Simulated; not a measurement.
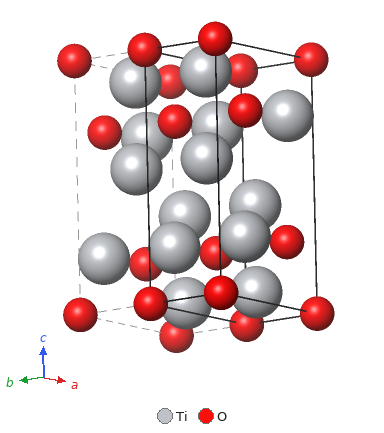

The figure gives a spheres-only picture of the atoms, viewed from a general direction. 1×2×1 cells are drawn; the solid outline is the conventional unit cell.

Summary of the structure:

- Chemical formula Ti2O.
- The lattice is primitive monoclinic and the space group P2/m (No. 10).
- The cell comprises 3 formula units: 6 Ti, 3 O.

Its origin is a structure listed in the Materials Project. Cell shown after relaxation with DFT r2SCAN, scalar-relativistic, plane waves, PAW.

Run time: the r2SCAN cell relaxation behind this (9 atoms in its input) took 5.5 min on 4 threads of Arm Neoverse V1, with a peak memory of 1.4 GiB. The host was shared with other jobs. The program was a development build.
